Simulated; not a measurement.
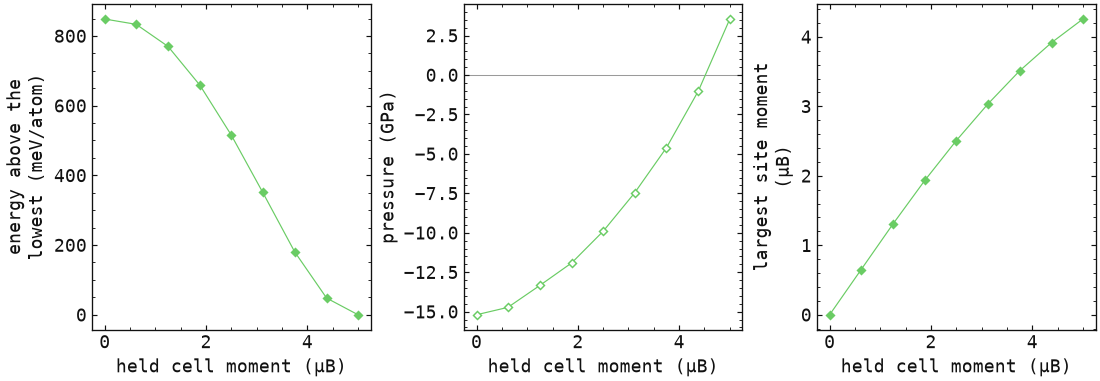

The figure shows the energy above the lowest, pressure and largest site moment against held cell moment for MnSe, space group F-43m (No. 216).

Structure:
```
CELL_PARAMETERS angstrom
0.00000 2.91000 2.91000
2.91000 0.00000 2.91000
2.91000 2.91000 0.00000
ATOMIC_POSITIONS crystal
Mn 0.00000 0.00000 0.00000
Se 0.75000 0.75000 0.75000
```

Calculation: fixed-spin-moment curve at fixed atoms: the total collinear moment of the cell is held, energies count from the lowest point of the curve, pressure is positive in compression; plane-wave DFT of a periodic cell. Level: PBE, collinear spin.

cell charge 0 e; exact exchange fraction 0; potentials PAW default; wave cutoff 420 eV; k mesh 12x12x12; k shift none; occupation rule Gaussian; occupation width 0.1 eV.

Q: What does the energy above the lowest do across the range?

A: It falls from 849 meV/atom at held cell moment 0.00 μB to 0 meV/atom at 5.00 μB.

Q: What does the pressure do across the range?

A: It rises from −15.2 GPa at held cell moment 0.00 μB to 3.5 GPa at 5.00 μB, and changes sign near 4.52 μB.

Q: Read off the course of the largest site moment.

A: It rises from 0.000 μB at held cell moment 0.00 μB to 4.256 μB at 5.00 μB.

Note: one run started without moments.

Run times: 9 timed runs behind this (PBE single point; inputs of 2 atoms) needed 10 to 37 s of wall time each (median 22 s), on one thread of Arm Neoverse V1. Launch command: `dft run input.yaml --threads 1 --pin off --max-ram 2560MiB --backend cpu --events-out ev --progress --plain --runs-dir out`. The hosts were shared, so the times are rough. The program was a development build.
